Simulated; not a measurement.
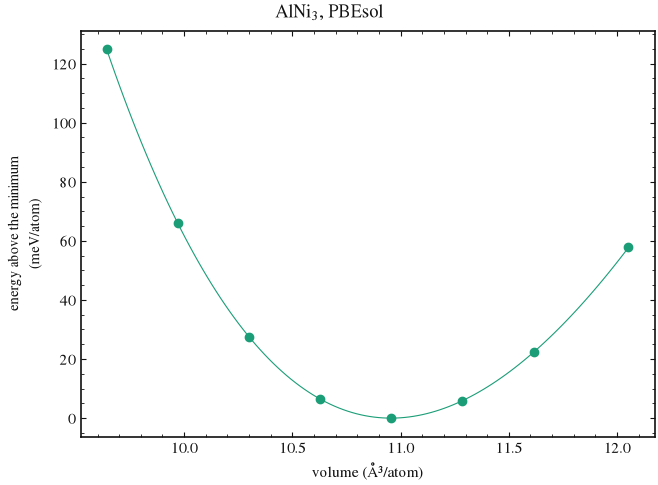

The figure shows the energy above the minimum against volume for AlNi₃, space group Fm-3m (No. 225).

The given structure:
```
CELL_PARAMETERS angstrom
0.00000 2.79841 2.79841
2.79841 0.00000 2.79841
2.79841 2.79841 0.00000
ATOMIC_POSITIONS crystal
Al 0.50000 0.50000 0.50000
Ni 0.25000 0.25000 0.25000
Ni 0.00000 0.00000 0.00000
Ni 0.75000 0.75000 0.75000
```

Computed with an electronic-structure code: third-order Birch-Murnaghan fit to density functional energies at scaled volumes of the given relaxed cell, shape and atoms relaxed at each volume (as far as symmetry leaves them free); energies count from the fitted minimum; plane waves with PAW datasets, Γ-centred k mesh. Level: PBEsol, no spin polarisation.

wave cutoff 420 eV; k mesh 14×14×14; occupations Gaussian; smearing width 0.1 eV.

From this curve and the settings, what does the calculation give for the pressure at the same points?

The pressure falls from 34.31 GPa at volume 9.642 Å³/atom to −15.39 GPa at 12.053 Å³/atom, and changes sign near 10.96 Å³/atom.

| volume (Å³/atom) | pressure (GPa) |
| --- | --- |
| 9.642 | 34.31 |
| 9.971 | 23.47 |
| 10.300 | 14.31 |
| 10.629 | 6.56 |
| 10.957 | 0.00 |
| 11.286 | −5.55 |
| 11.615 | −10.24 |
| 12.053 | −15.39 |

Caveats: no spin polarisation, a magnetic state may lie lower.

Wall-clock times with 4 atoms in the input, where recorded: PBEsol single point (7 runs), 3 to 16 s each; PBEsol cell relaxation, 12 s. They ran on one thread of AMD EPYC 9R45 (Zen 5) or Intel Xeon at 2.5 GHz (Skylake/Cascade Lake). The times give a sense of scale, and aren't a controlled comparison. The hosts were shared, and the program was a development build.
